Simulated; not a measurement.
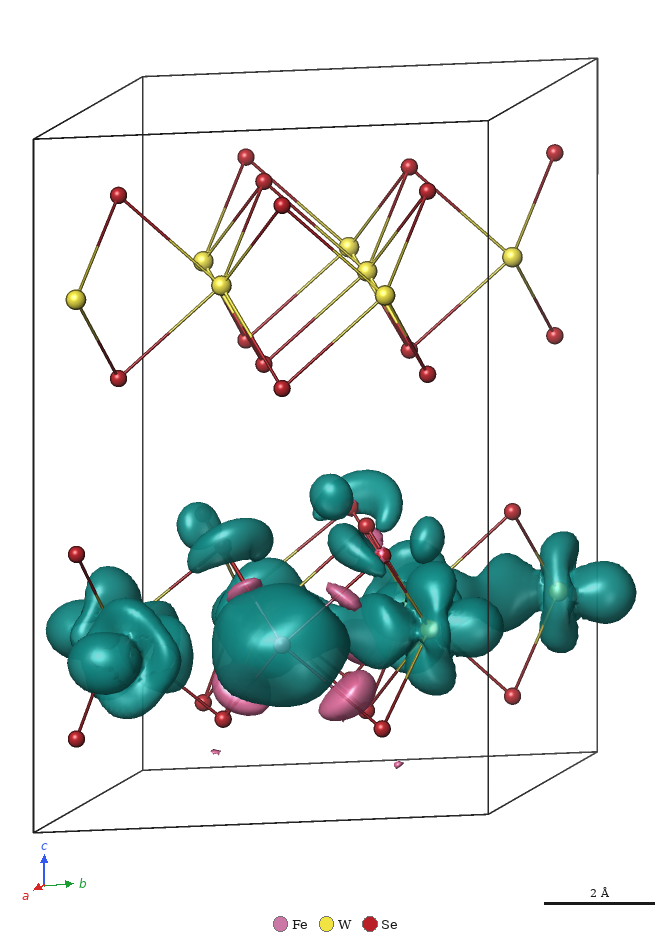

The picture shows: FeW₁₃Se₂₈ (cell charge −1, with a compensating background) (cell with a defect). Isosurfaces of the magnetisation density (up minus down) at +0.01 (teal) and −0.01 e/Å³ (pink), seen slightly off an axis. Sticks mark near contacts.

Spin-polarised.

All numbers below come from DFT PBE+D3(BJ), scalar-relativistic, plane waves, PAW.

Core electrons are frozen (PAW), and the valence fields are smoothed inside the atomic spheres.

Q: Which atoms carry the moments, and with what signs?

A: The largest spin moments sit on Fe: +1.9 μB in one cell of 42 atoms, with smaller moments on other sites: W (up to +0.09 μB): a single local moment. The cell of the calculation (42 atoms) carries 3.0 μB of net spin moment.

Time and hardware: the PBE+D3(BJ) relaxation behind this (42 atoms in its input) took 5.6 min of wall time on 4 threads of Intel Xeon 6975P-C (Granite Rapids), with a peak memory of 6 GiB. The host was shared, so the time is rough. The program was a development build.
